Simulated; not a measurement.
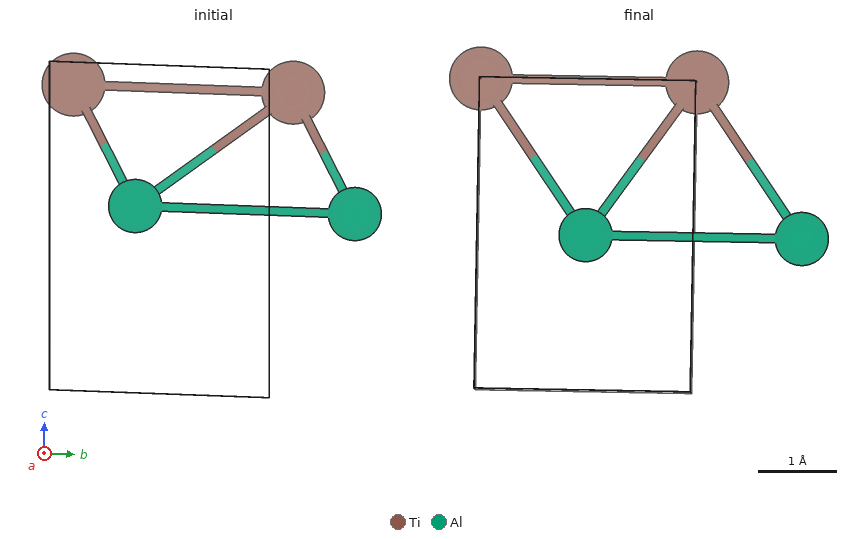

The structure of solid TiAl (set up in P1) before (left) and after (right) a relaxation, at one scale.

The picture is a ball-and-stick view of the cell of the calculation, repeated 1 × 2 × 1 with one cell outlined, seen along the a axis.

Case: all atoms moved at random, sigma 0.4 Å for each component, cell strained at random, sigma 0.1; relaxed back.

Computed with DFT PBEsol, scalar-relativistic, plane waves, PAW. (plane-wave cutoff 420 eV; k-point mesh 12 × 12 × 8; occupations gaussian; smearing width 0.15 eV; no spin polarisation; cell and atoms relaxed; force threshold 0.01 eV/Å; at most 80 steps)

Describe what moved and what it gained.

The energy falls by 1.959 eV per cell of the calculation in 5 accepted moves (6 points after the start). Largest force component: 4.8 eV/Å at the start, 0.00056 eV/Å at the end. The pressure goes from 10.23 to −0.02 GPa. At 1 point the geometry stayed and the basis and grid were re-selected for the new cell (energy shift of 0.5 meV per cell of the calculation at most each time). The largest moves relative to the cell, 0.42 Å, are those of Ti and Al atoms. By element the largest moves are Ti 0.42 Å, Al 0.42 Å. The volume changes by −10.5 %, with a 2.918 → 2.799 Å (−4.1 %), b 2.845 → 2.799 Å (−1.6 %), c 4.253 → 4.029 Å (−5.3 %), α 92.1° → 90.0°, β 91.0° → 90.0°, γ 89.2° → 90.0°. Among the contacts that change: Al–Ti 3.839 → 2.824 Å, Al–Ti 3.672 → 2.824 Å, Al–Ti 2.223 → 2.824 Å, Al–Ti 2.355 → 2.824 Å. New near contacts form, among them: Al–Ti (3.67 → 2.82 Å), Al–Ti (3.84 → 2.82 Å). The space group (tolerance 0.01 Å) goes from P1 (No. 1) to P4/mmm (No. 123).

Cost: the PBEsol cell relaxation behind this (2 atoms in its input) took 78 s of wall time on 2 threads of Arm Neoverse V2, with a peak memory of 0.62 GiB. Launch command: `dft run input.yaml --threads 2 --pin off --max-ram 5120MiB --backend cpu --events-out ev --progress --plain --runs-dir out`. The host was shared with other jobs. The program was a development build.
